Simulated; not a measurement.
# YRh: 7 runs along one coordinate

System: YRh (Pm-3m, 2 atoms in the cell).
Method: DFT r2SCAN, scalar-relativistic, plane waves, PAW, no spin polarisation.

The 7 runs differ only in the geometry, by a strain of the cell at fixed fractional positions. Against run 4, the strain is εzz = η. The structure derives from an entry of the Crystallography Open Database.

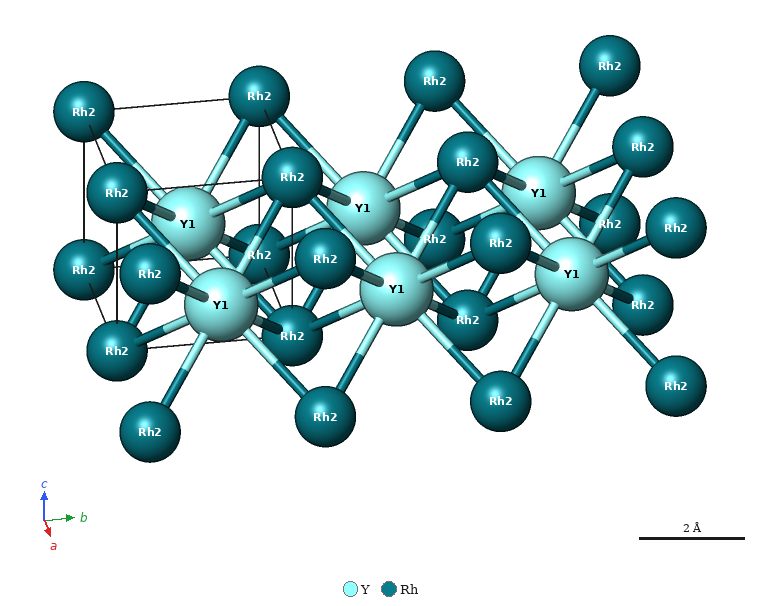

Figure 1. The structure of run 4 (ball-and-stick view of the cell of the calculation, repeated 2 × 3 × 1, seen at an oblique angle; atoms are numbered from 1 in the order of the input).

### Input of run 4
```yaml
crystal:
  lattice:
    - [3.4166092177, 0.0, 0.0]
    - [0.0, 3.4166092177, 0.0]
    - [0.0, 0.0, 3.4166092177]
  atoms:
    - { symbol: "Y", position: [0.5, 0.5, 0.5] }
    - { symbol: Rh, position: [0.0, 0.0, 0.0] }
basis:
  ecutwfc: 500
kpoints:
  mp_grid: { grid: [12, 12, 12] }
hamiltonian:
  xc: r2scan
scf:
  occupations: { method: gaussian, width: 0.1 }
output:
  forces: true
  stress: true
  eigenvalues: true
```

Lattice vectors (Å) and fractional positions of run 4:
```
   3.416609    0.000000    0.000000
   0.000000    3.416609    0.000000
   0.000000    0.000000    3.416609
Y   0.500000  0.500000  0.500000
Rh  0.000000  0.000000  0.000000
```

Run 2 differs from it as follows:
```diff
-    - [0.0, 0.0, 3.4166092177]
+    - [0.0, 0.0, 3.279944849]
```

### Results, with one run withheld

| run | strain parameter η (%) | free energy per atom, from the lowest run given (meV) | pressure (GPa) |
| --- | --- | --- | --- |
| 1 | −6.0000 | 39.15 | 8.09 |
| 2 | −4.0000 | ? | ? |
| 3 | −2.0000 | 3.22 | 2.43 |
| 4 | 0.0000 | 0.00 | −0.02 |
| 5 | 2.0000 | 2.64 | −2.25 |
| 6 | 4.0000 | 11.55 | −4.28 |
| 7 | 6.0000 | 28.12 | −6.12 |

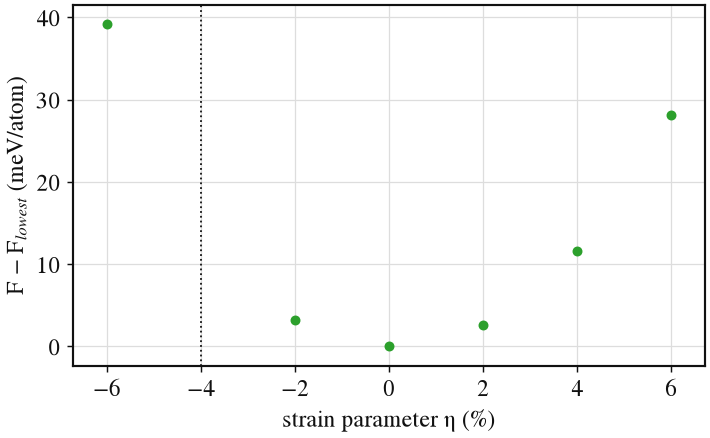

Figure 2. Free energy per atom of the runs given; the dotted line marks run 2.

Fit the runs given and predict run 2.

A cubic polynomial in the coordinate, fitted to the 6 runs given, misses them by at most 0.69 meV per atom. With x = η − 0.6667, it reads F = −0.45631 + 0.96116 x + 0.91242 x² − 0.018148 x³ (meV per atom). At run 2 it gives 16.77 meV per atom, and the run itself gives 15.69. The fit has its minimum at η = 0.1480 %.

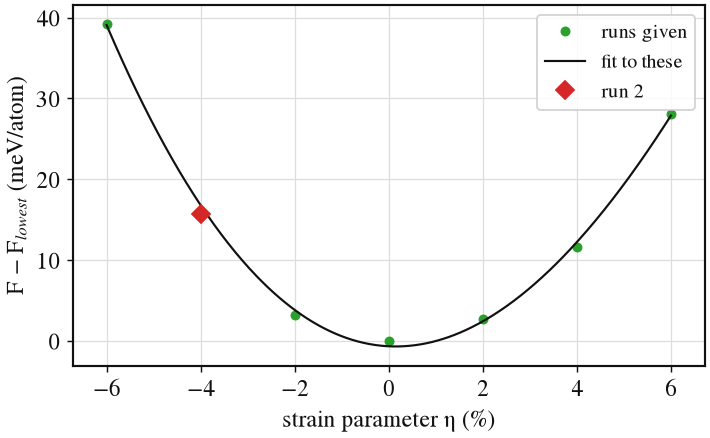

Figure 3. The fit and the withheld run.

### Output, shortened to warnings, some set-up lines, iterations and results (run 2)
```
Basis set: ecut = 500 eV, 987 PW (Γ), exchange–correlation on 100×100×96 points (64 copies of the dense FFT grid, shifted against one another)
Symmetry: 16 space group operations
k-points: 196 of 1728
Initial density: superposition of atomic densities (neutral atoms: chi_scale 0, normalization atom), corrected by the library's trained network
[...]
SCF iter   1: F=—  HF=-10276.684595 eV  |F-HF|=—  |Δ(HF+E_count)|=         —  Δρ=1.15e-2  dr2=9.21e-2  dr2_τ=1.63e-2  ethr=1.77e-3  ⟨swp⟩=4.5  Hψ=14599  notcnv=0
SCF iter   2: F=—  HF=-10276.732569 eV  |F-HF|=—  |Δ(HF+E_count)|=   4.80e-2  Δρ=6.50e-3  dr2=1.10e-2  dr2_τ=2.87e-3  ethr=3.29e-4  ⟨swp⟩=2.2  Hψ=6128  notcnv=0  defer=2
SCF iter   3: F=—  HF=-10276.732062 eV  |F-HF|=—  |Δ(HF+E_count)|=   5.07e-4  Δρ=2.04e-3  dr2=9.27e-4  dr2_τ=1.76e-4  ethr=3.93e-5  ⟨swp⟩=2.7  Hψ=6247  notcnv=0  defer=2
SCF iter   4: F=—  HF=-10276.732358 eV  |F-HF|=—  |Δ(HF+E_count)|=   2.95e-4  Δρ=8.43e-4  dr2=2.15e-4  dr2_τ=1.86e-5  ethr=3.31e-6  ⟨swp⟩=2.7  Hψ=5209  notcnv=0  defer=2
SCF iter   5: F=—  HF=-10276.732370 eV  |F-HF|=—  |Δ(HF+E_count)|=   1.20e-5  Δρ=1.69e-4  dr2=1.60e-5  dr2_τ=8.66e-7  ethr=7.69e-7  ⟨swp⟩=2.1  Hψ=4741  notcnv=0  defer=2
SCF iter   6: F=—  HF=-10276.732369 eV  |F-HF|=—  |Δ(HF+E_count)|=   1.08e-6  Δρ=3.42e-5  dr2=6.48e-7  dr2_τ=6.40e-8  ethr=5.72e-8  ⟨swp⟩=2.0  Hψ=4610  notcnv=0  defer=2
SCF iter   7: F=-10276.732369 eV  HF=-10276.732369 eV  |F-HF|=2.08e-8  |Δ(HF+E_count)|=   2.79e-8  Δρ=7.65e-6  dr2=3.16e-8  dr2_τ=6.92e-10  ethr=3.57e-10  ⟨swp⟩=5.0  Hψ=13413 …
SCF 1 converged in 7 iterations: F = -10276.732369 eV  dr2 = 3.16e-8
SCF converged after 7 iterations
Free energy (F): -10276.732369 eV
Harris-Foulkes:  -10276.732369 eV  (|F-HF|=2.08e-8)
Internal energy: -10276.726722 eV  (E = F + TS)
E sigma→0 (E₀):  -10276.729545 eV
Entropy (-TS):   -0.005647 eV (-2.824 meV/atom)
Fermi energy:    16.239421 eV
--- Per-component energies (eV) ---
  E_band       = -246.818538
  E_kinetic    = 883.731706
  E_local      = -2510.420970  (includes V_loc(G=0)·N_el)
  E_nonlocal   = 407.866487
  E_hartree    = 902.353309
  E_xc         = -386.797658
  E_vxc        = -539.620848  (∫ρ·V_xc dr)
  E_paw        = -6447.487204  (= ΣΔE_a)
  E_vpaw       = -327.034939  (= ΣTr[D̂ρ^β])
  E_aug_tail   = 0.000615  (compensation charges beyond the density's cutoff)
  E_vtau       = 33.944886  (kinetic-family band-sum trace: ∫τ·v_τ [+ j·A + Jᵃ·Aᵃ] dr)
  E_ewald      = -3125.449094
  E_core_change = -0.523913  (= ΣΔE_core)
  E_smearing   = -0.005647  (= −TS)
  E_closure    = -0.000000  (closes the sum)
  Σ components = -10276.732369   (vs F -10276.732369, Δ=0.00e0)
--- Forces (eV/Å), atoms counted from 1 ---
  atom   1  Y      0.00000000     0.00000000     0.00000000
  atom   2  Rh    -0.00000000     0.00000000     0.00000000
  max |Σ_I F_I| component: 3.16e-30 eV/Å
--- Stress (GPa, compression-positive) ---
        4.125969       0.000000       0.000000
        0.000000       4.125969       0.000000
        0.000000       0.000000       7.162313
  P = ⅓ Tr σ = 5.1381 GPa (51.381 kbar)
```

Cost: 7 timed runs behind this (r2SCAN single point; inputs of 2 atoms) took 8.6 to 18 s of wall time each (median 16 s), on one thread (processor not recorded). The program was a development build.
